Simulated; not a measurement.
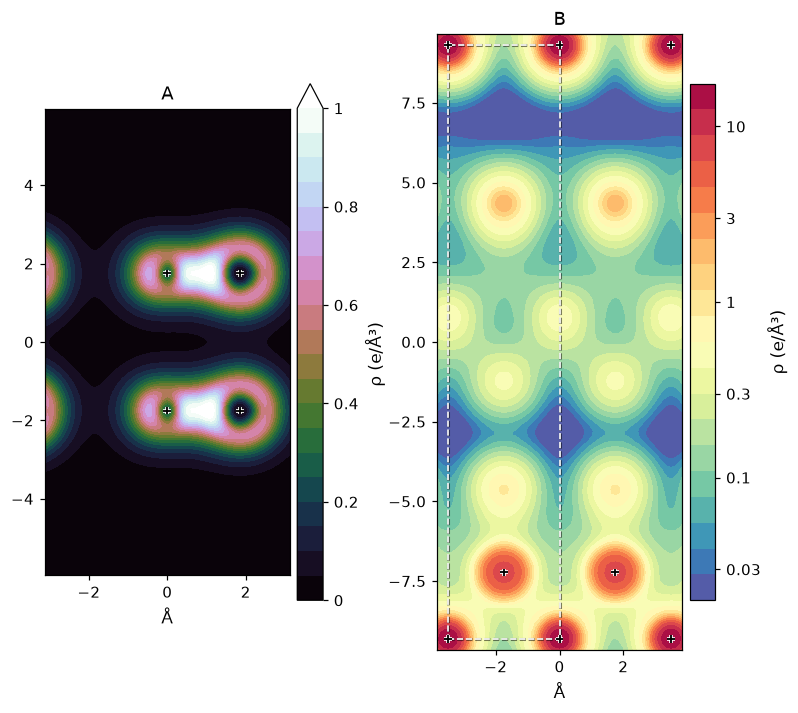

The valence electron density of 2 systems, each on a plane through atoms (crosses mark nuclei in the plane).

Theory: DFT PBE+D3(BJ), scalar-relativistic, plane waves, PAW.

System 1: BP (slab), the (110) plane of the calculation cell, a cut from vacuum to vacuum. 

System 2: Te2Mo, the (101) plane of the conventional cell. Space group Cm; a cell that goes back to a database of computed crystals (as listed there, or changed since), not necessarily the ambient phase; not relaxed (largest force 1.4 eV/Å); computed pressure about −5 GPa in this cell; computed without spin polarisation.

> Match each panel to its system.

Panel A is system 1, BP: the plane holds B and P. B–P (1.85 Å): ρ at the midpoint is about 1 e/Å³. Panel B is system 2, Te2Mo: the plane holds Te and Mo. Te–Mo (2.72 Å): ρ at the midpoint is about 0.45 e/Å³.

Timing: of two timed runs behind this (PBE+D3(BJ) single point; inputs of 4 to 6 atoms), the shorter took 1.1 s of wall time and the longer 49 s, on 2 to 4 threads of Arm Neoverse V1 or Intel Xeon Platinum 8259CL (Skylake/Cascade Lake). The hosts were shared, and the program was a development build.
